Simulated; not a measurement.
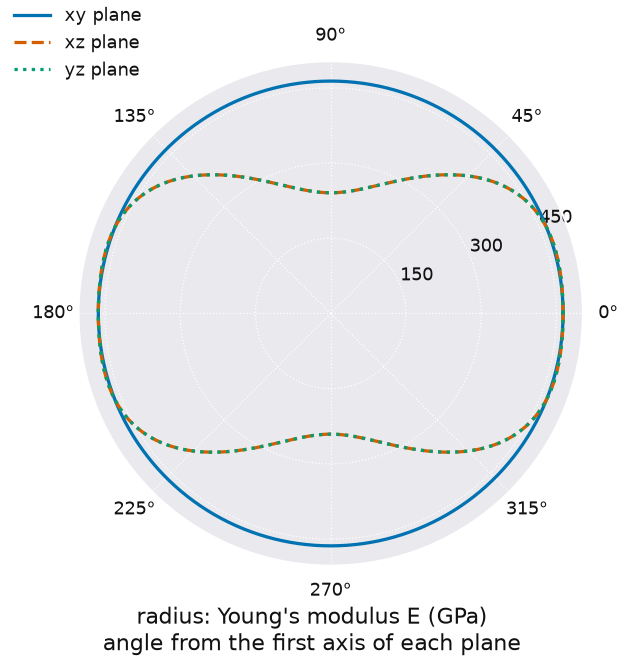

Plotted: Young's modulus as a function of direction in the xy, xz and yz planes.

Calculation: elastic stress-strain coefficients at zero temperature from small strains of the given cell, Voigt order xx yy zz yz xz xy, Cartesian axes of the cell vectors; plane waves with PAW datasets, Γ-centred k mesh. Level: PBEsol, no spin polarisation.

For which of these solids was it computed?
A. NaCl, Fm-3m (No. 225), 22.0 Å³/atom, ions relaxed
B. BaO, Fm-3m (No. 225), 20.7 Å³/atom, ions relaxed
C. B₂W, P6/mmm (No. 191), 8.7 Å³/atom, ions relaxed
D. BN, F-43m (No. 216), 5.9 Å³/atom, ions relaxed

Answer. C, B₂W: E along x, y, z: 463, 463, 241 GPa. The others give: BaO, E along x, y, z: 109, 109, 109 GPa; BN, E along x, y, z: 724, 724, 724 GPa; NaCl, E along x, y, z: 50.9, 50.9, 50.9 GPa.

For B₂W, limits of the calculation: metal sensitive to the k mesh.

Time and hardware: 4 timed runs behind this (PBEsol elastic-constant; inputs of 2 to 3 atoms) took 15 s to 4.4 min of wall time each, on one thread of various Arm Neoverse and Intel Xeon processors. The hosts were shared, so the times are rough. The program was a development build.
